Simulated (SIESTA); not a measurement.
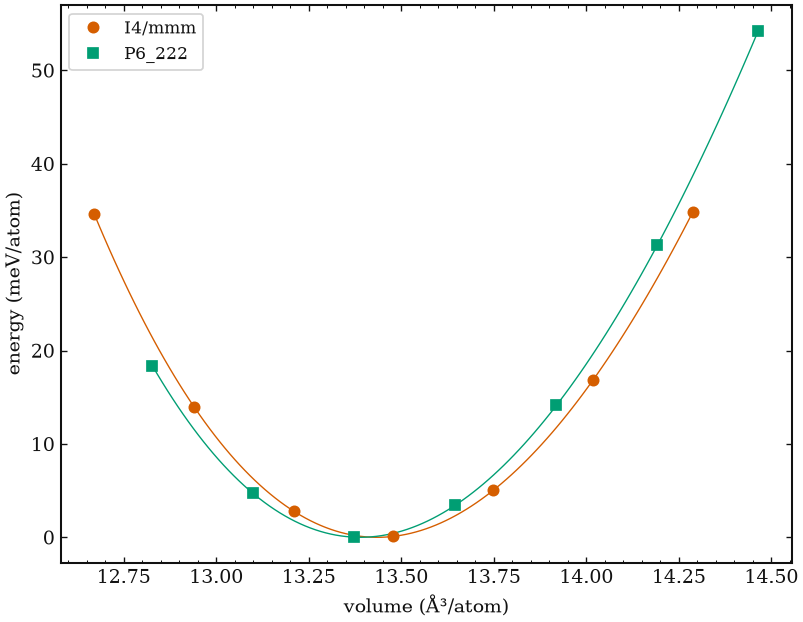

Caption: Energy against volume, with one curve for each structure, for Si₂W. Each energy curve has its own zero, so the curves don't rank the structures.

Settings that differ: I4/mmm: k mesh 12×12×12; P6_222: k mesh 5×5×3.

The fitted equilibrium volumes, smallest first, are P6_222 13.389, I4/mmm 13.435 Å³/atom. The fitted bulk moduli, smallest first, are I4/mmm 229.9, P6_222 231.3 GPa.

Computed with SIESTA 5.4.2: DFT in numerical atomic orbitals with pseudopotentials, no spin polarisation; energies at scaled volumes of the given cell, shape and fractions fixed, counted from the fit's minimum, third-order Birch-Murnaghan fit. Level: PBEsol.

| setting | value |
| --- | --- |
| occupations | Fermi–Dirac |
| smearing width | 0.05 eV |
| potentials | PseudoDojo 0.4 standard, converted to PSML, two zetas on semicore shells |

Note: mulliken charges mean little with such far-reaching orbitals; short basis over semicore shells; the atomic fractions, and in a volume scan the shape, are frozen while scaling, which makes layered, chain and framework solids too stiff.

Run times: of two timed runs behind this (PBEsol equation of state; inputs of 3 to 9 atoms), the shorter needed 17 min of wall time and the longer 31 min, on one thread of Arm Neoverse V2. The hosts were shared with other jobs, which can slow a run.
